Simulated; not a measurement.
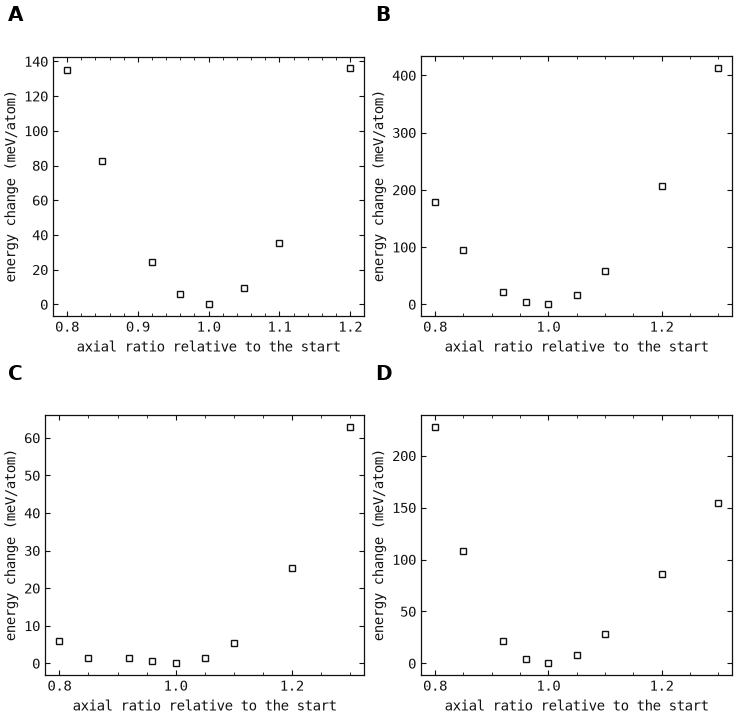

Each panel shows the energy change against relative axial ratio for one of these solids: In, I4/mmm (No. 139), 26.2 Å³/atom, path tetragonal; Sn, I4_1/amd (No. 141), 27.7 Å³/atom, path tetragonal; TiAl, P-6m2 (No. 187), 16.7 Å³/atom, path axial; TiSi, Cmmm (No. 65), 14.1 Å³/atom, path axial.

How it was computed, with an electronic-structure code: deformation of a crystal at fixed volume, lengths along the axis scaled against those across it, fractional coordinates fixed, by plane-wave density functional theory with PAW datasets, free energies less that of the undisturbed cell, pressure positive in compression; scalar-relativistic. Level: PBEsol, no spin polarisation.

Which panel belongs to which solid?

Answer. A is TiSi (energy change from 0 meV/atom to 136 meV/atom); B is TiAl (energy change from 0 meV/atom to 413 meV/atom); C is In (energy change from 0.00 meV/atom to 62.90 meV/atom); D is Sn (energy change from 0 meV/atom to 228 meV/atom).

For In, limits of the calculation: reference crystal is not relaxed; the atomic fractions, and in a volume scan the shape, are frozen while scaling, which makes layered, chain and framework solids too stiff.

For Sn, limits of the calculation: reference crystal is not relaxed; the atomic fractions, and in a volume scan the shape, are frozen while scaling, which makes layered, chain and framework solids too stiff.

For TiAl, limits of the calculation: reference crystal is not relaxed; the atomic fractions, and in a volume scan the shape, are frozen while scaling, which makes layered, chain and framework solids too stiff.

For TiSi, limits of the calculation: the atomic fractions, and in a volume scan the shape, are frozen while scaling, which makes layered, chain and framework solids too stiff.

Cost: 35 of the runs behind this (PBEsol single point) needed 9.2 to 41 s of wall time each (median 21 s), on one thread of various AMD EPYC and Intel Xeon processors. Launch command: `dft run input.yaml --threads 1 --pin off --max-ram 2560MiB --backend cpu --events-out ev --progress --plain --runs-dir out`. The hosts were shared, so the times are rough. The program was a development build.
